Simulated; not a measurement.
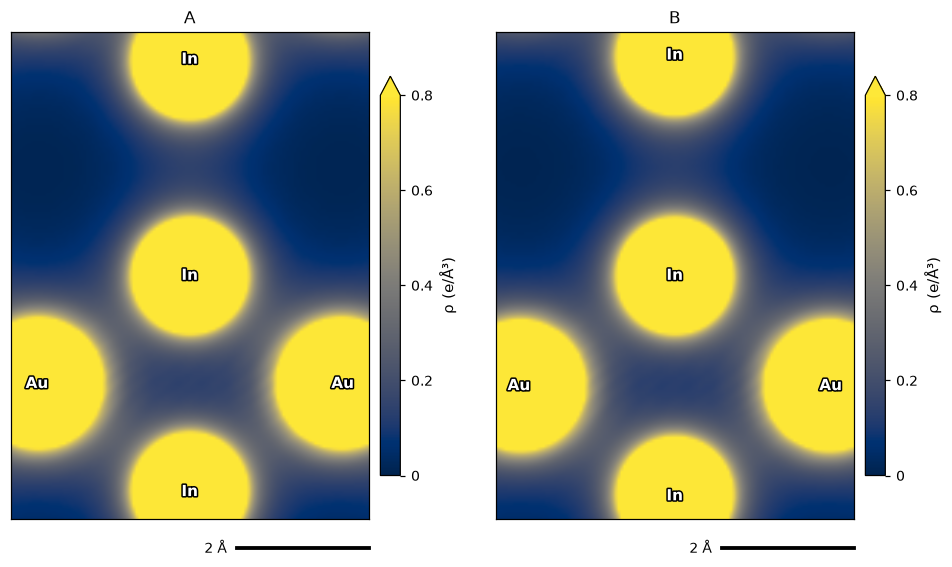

In$_{2}$Au. The valence pseudo-density of two cells that differ in size, on the (011̄) plane of each (indices in the axes of the calculation cell), at one length scale and on one colour scale; one has 23.6 and the other 25.0 Å³ an atom.

Space group Fm-3m; computed without spin polarisation.

These are results of DFT r2SCAN, scalar-relativistic, plane waves, PAW, not measurements.

In a PAW calculation such maps are meaningful between the atoms, not at the nuclei.

The larger cell:

```xyz
3
Lattice="0.0000 3.3492 3.3492 3.3492 0.0000 3.3492 3.3492 3.3492 0.0000" Properties=species:S:1:pos:R:3 pbc="T T T"
In    1.6746    1.6746    1.6746
In    5.0238    5.0238    5.0238
Au    0.0000    0.0000    0.0000
```

The smaller cell: a = 4.645 Å, b = 4.645 Å, c = 4.645 Å, α = 60.00°, β = 60.00°, γ = 60.00°.

**Which is the denser cell? Describe the effect of the change.**

Panel A is the smaller cell, by 6 % in volume. From the larger cell to the smaller, the shortest In–Au contact goes from 2.90 to 2.84 Å, and the density at its midpoint from 0.27 to 0.3 e/Å³; the pressure goes from −3.1 to 0.0 GPa.

Run times: of two timed runs behind this (r2SCAN single point; inputs of 3 atoms), the shorter took 27 s of wall time and the longer 78 s, on one thread of Arm Neoverse V1. Launch command: `dft run input.yaml --threads 1 --pin off --max-ram 2560MiB --backend cpu --events-out ev --progress --plain --runs-dir out`. The hosts were shared, and the program was a development build.
